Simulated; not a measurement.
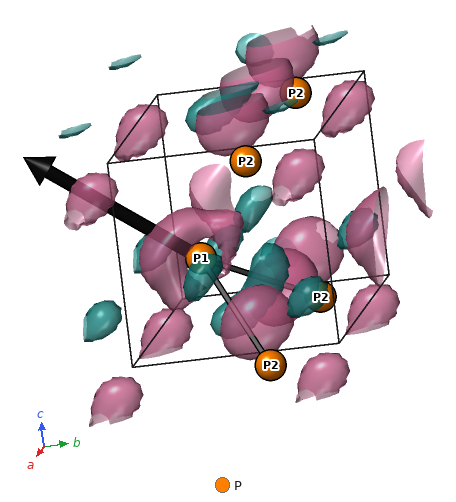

The picture shows: P. P1 was moved by 0.05 Å roughly along [0 −1 1] in the axes of the cell drawn (arrow, not to scale). Change of the density less the rigid motion of the neutral atom's own density: teal surfaces at +0.006 and pink ones at −0.006 e/Å³, in the cell of the calculation (origin moved) seen slightly off an axis.

Space group Imma. The cell comes from a database of computed structures, not from a measurement. Not relaxed before the move (largest force component 0.4 eV/Å).

Computed with an electronic-structure code, DFT PBE, scalar-relativistic, plane waves, PAW.

Core electrons are frozen (PAW), so the fields are smoothed inside the atomic spheres.

### Describe the electronic response.

About 0.03 e is rearranged in the cell. Outside the cores the largest gain lies at the edge of the masked core of P, and the largest loss, 0.015 e/Å³, lies 1.0 Å from a phosphorus nucleus.

### How much does the computed force on the atom change?

The force on it changes by 0.45 eV/Å along the move, against it: a stiffness of about 9 eV/Å² for this sublattice shift.

Of two timed runs behind this (inputs of 2 atoms), the shorter took 38 s of wall time and the longer 56 s, on one thread of Arm Neoverse N1. Launch command: `dft run input.yaml --threads 1 --pin off --max-ram 2560MiB --backend cpu --events-out ev --progress --plain --runs-dir out`. The hosts were shared, so the times are rough. The program was a development build.
